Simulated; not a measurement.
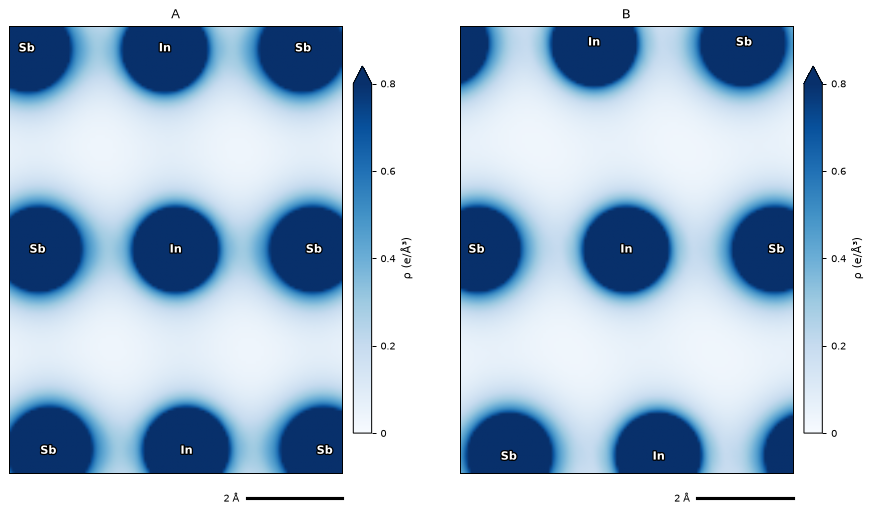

InSb. The valence electron density of two cells that differ in size and shape, on the (101̄) plane of each (indices in the axes of the calculation cell), at one length scale and on one colour scale: B has 29.4 Å³ an atom and A 25.5.

Space group P2; a point of a scan over the structure, not its minimum; a structure from a database of computed crystals, not necessarily the ambient phase; PAW files of the earlier set (soft_1).

These are results of DFT PBE, scalar-relativistic, plane waves, PAW, not measurements.

**What does the compression do to the bonding and the properties?**

From the larger cell to the smaller, In–Sb goes from 3.14 to 2.89 Å, and the density at its midpoint from 0.21 to 0.3 e/Å³; the pressure goes from 0.3 to 10 GPa.

Of two timed runs behind this (PBE single point; inputs of 2 atoms), the shorter took 28 s of wall time and the longer 34 s, on 2 threads of Arm Neoverse V1. The hosts were shared, and the program was a development build.
